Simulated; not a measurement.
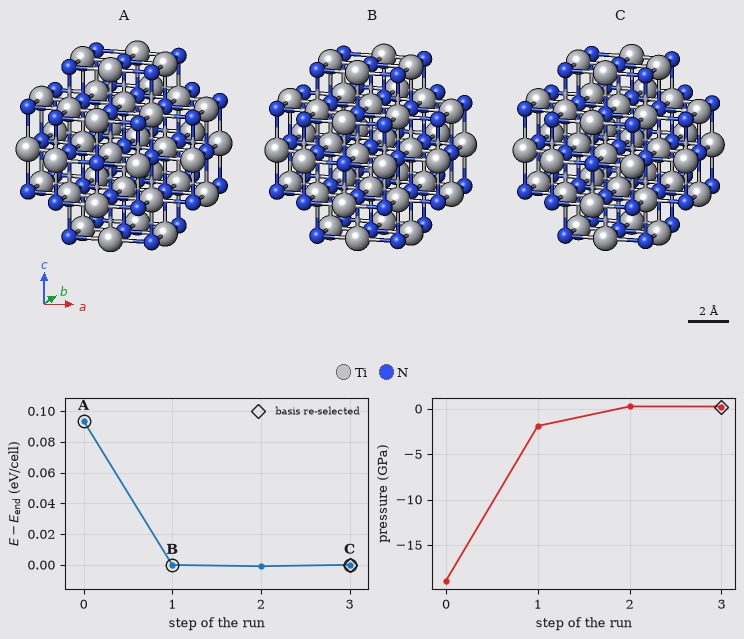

Frames of a relaxation of solid TiN (a generated structure, set up in Fm-3m) (coarse preliminary run), marked on the history of the run. A ball-and-stick model of the conventional cell (4 times the calculation's cell), seen slightly off an axis. Lengths and directions refer to the drawn axes.

Case: Hf → Ti on all its sites, cell and atoms relaxed.

Computed with DFT r2SCAN, scalar-relativistic, plane waves, PAW. Settings: plane-wave cutoff 500 eV; k-point mesh 8 × 8 × 8; occupations gaussian; smearing width 0.1 eV; no spin polarisation; cell and atoms relaxed; force threshold 0.05 eV/Å; at most 60 steps.

**What happens along the run?**

Over 2 accepted moves (3 points after the start) the energy falls by 93.5 meV per cell of the calculation. All forces vanish by symmetry, so only the cell relaxes. The pressure goes from −18.95 to 0.24 GPa. At 1 point the geometry stayed and the basis and grid were re-selected for the new cell (energy shift of 0.9 meV per cell of the calculation at most each time). No atom moves by more than 0.005 Å relative to the cell. The drawn cell changes as follows: a = b = c 4.341 → 4.232 Å (−2.5 %); the volume changes by −7.3 %. Among the contacts that change: Ti–Ti 3.070 → 2.993 Å, N–Ti 2.171 → 2.116 Å. The space group stays Fm-3m (No. 225). Energy changes below include the shifts from bases selected anew. From step 0 to 1: volume −6.6 %, energy −93.6 meV per cell of the calculation. From step 1 to 3: volume −0.7 %, energy +0.1 meV per cell of the calculation.

| step | E − E(0), meV/atom | pressure, GPa | volume, Å³/atom | note |
| --- | --- | --- | --- | --- |
| 0 | 0.00 | -18.95 | 10.226 |  |
| 1 | -46.82 | -1.90 | 9.547 |  |
| 2 | -47.23 | 0.25 | 9.477 |  |
| 3 | -46.77 | 0.24 | 9.477 | same geometry, new basis |

A run of the r2SCAN cell relaxation behind this (2 atoms in its input) took 5.5 s (wall time) on one thread of Arm Neoverse V2, with a peak memory of 0.34 GiB. Launch command: `dft run input.yaml --threads 1 --pin off --max-ram 2560MiB --backend cpu --events-out ev --progress --plain --runs-dir out`. The host was shared with other jobs. The program was a development build.
